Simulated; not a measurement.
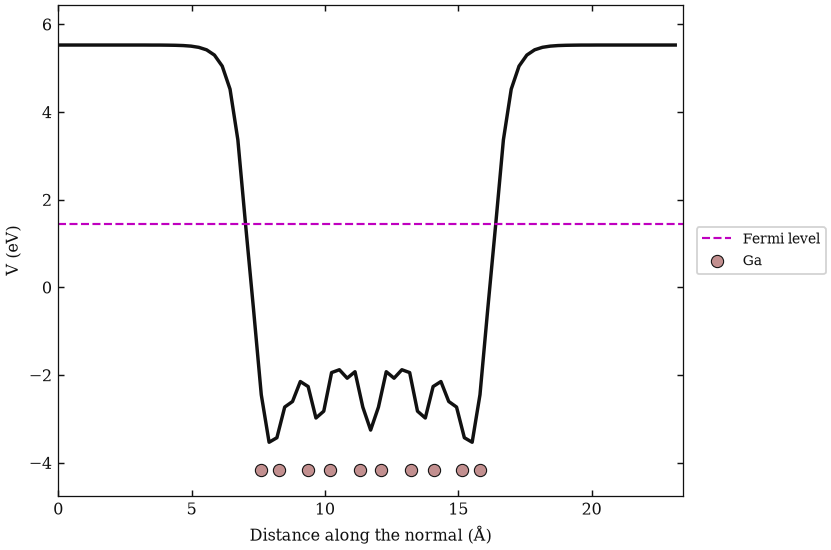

Write a caption with the findings.

Plane-averaged electrostatic potential energy of an electron across the slab; circles at the bottom mark the heights of the atoms (positions after relaxation). System: a (110) slab cut from Ga (Cmce), 10 atoms in the cell. Computed with an electronic-structure code: DFT PBEsol, scalar-relativistic, plane waves, PAW, no spin polarisation, 8×8×1 k mesh, 420 eV cutoff, Gaussian smearing of 0.1 eV.

The work function is 4.08 eV, the same on both faces. The two vacuum levels agree, so the slab has no net dipole along its normal. The outermost atoms are 8.2 Å apart, which leaves 15.2 Å of vacuum in a cell 23.4 Å high.

The PBEsol relaxation behind this (10 atoms in its input) took 16 min of wall time on one thread (processor not recorded). The program was a development build.
